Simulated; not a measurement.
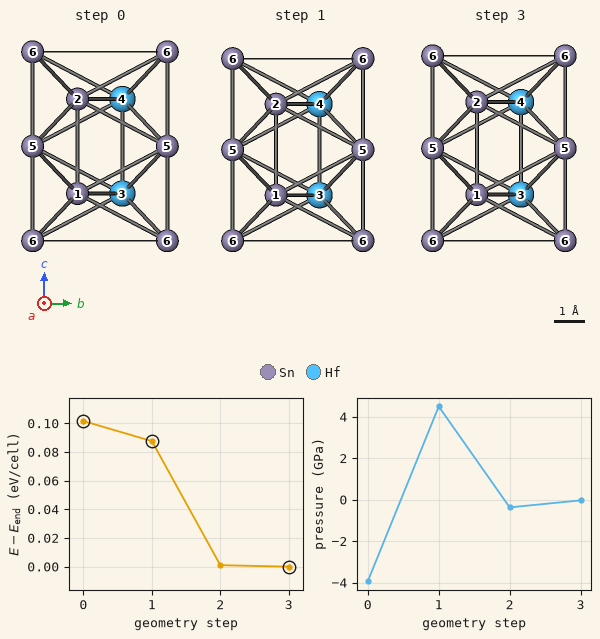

Frames of a relaxation of solid HfSn₂ (set up in P-6m2), marked on the history of the run. A ball-and-stick model of the cell of the calculation, seen along the a axis.

Case: 4 of 6 Hf sites taken by Sn, cell and atoms relaxed.

Method: DFT PBEsol, scalar-relativistic, plane waves, PAW. Settings: plane-wave cutoff 420 eV; k-point mesh 12 × 12 × 6; occupations gaussian; smearing width 0.1 eV; no spin polarisation; cell and atoms relaxed; force threshold 0.015 eV/Å; at most 60 steps.

> Describe the path.

The run was cut off at its time limit before it had confirmed the relaxation, so the last structure need not be the relaxed one. Over 3 geometry steps the energy falls by 0.102 eV per cell of the calculation. All forces vanish by symmetry, so only the cell relaxes. The pressure goes from −3.93 to −0.03 GPa. The atoms keep their places relative to the cell (all moves are under 0.005 Å). The drawn cell changes as follows: a = b 5.195 → 5.113 Å (−1.6 %), c 6.313 → 6.179 Å (−2.1 %); the volume changes by −5.2 %. Among the contacts that change: Hf3–Hf4 3.156 → 3.089 Å, Sn1–Sn2 3.156 → 3.089 Å, Hf3–Sn5 3.389 → 3.332 Å, Sn1–Sn5 3.389 → 3.332 Å. The space group stays P-6m2 (No. 187). Cost: 6.7 min on 1 thread of Intel(R) Xeon(R) Platinum 8375C CPU @ 2.90GHz (Ice Lake), with other jobs on the host, peak memory 0.81 GiB. From step 0 to 1: volume −9.7 %, energy −14.0 meV per cell of the calculation. From step 1 to 3: volume +5.0 %, energy −87.6 meV per cell of the calculation.

| step | E − E(0), meV/atom | pressure, GPa | volume, Å³/atom |
| --- | --- | --- | --- |
| 0 | 0.00 | -3.93 | 24.595 |
| 1 | -2.33 | 4.50 | 22.205 |
| 2 | -16.76 | -0.37 | 23.415 |
| 3 | -16.94 | -0.03 | 23.317 |
